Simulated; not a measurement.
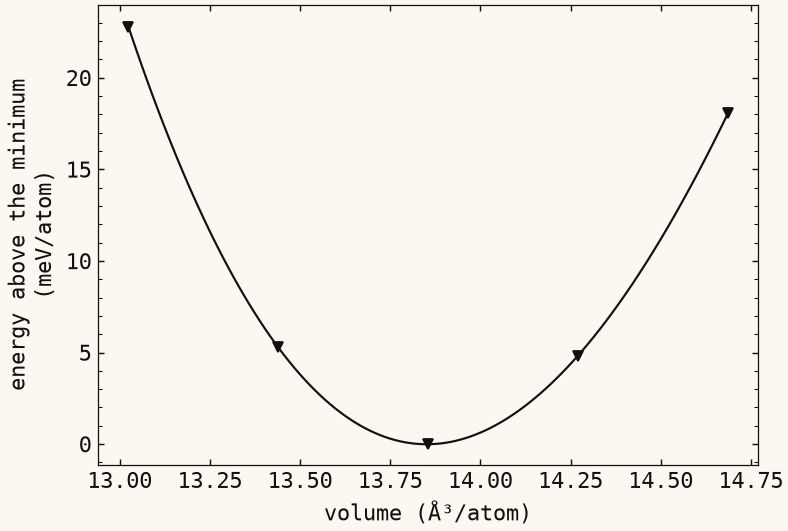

The plot gives the computed energy above the minimum against volume.

Method: third-order Birch-Murnaghan fit to density functional energies at scaled volumes of the given relaxed cell, shape and atoms relaxed at each volume (as far as symmetry leaves them free); energies count from the fitted minimum; plane waves with PAW datasets, Γ-centred k mesh. Level: PBEsol, no spin polarisation.

For which of these solids was it computed?
A. Al₂O₃, R3m (No. 160)
B. SnO₂, I4_1/amd (No. 141)
C. Cu₃Sn, Fm-3m (No. 225)

C, Cu₃Sn: energy above the minimum from 0.0 meV/atom to 22.8 meV/atom, V0 13.85 Å³/atom, B0 130 GPa. The others give: Al₂O₃, energy above the minimum from 0.0 meV/atom to 111.4 meV/atom, V0 9.096 Å³/atom, B0 220 GPa; SnO₂, energy above the minimum from −0.2 meV/atom to 112.7 meV/atom, V0 13.75 Å³/atom, B0 148 GPa.

Cost: 21 of the runs behind this (inputs of 4 to 6 atoms) took 7.3 s to 2.8 min of wall time each (median 59 s), on 1 to 4 threads of various Arm Neoverse and Intel Xeon processors. The hosts were shared with other jobs. The program was a development build.
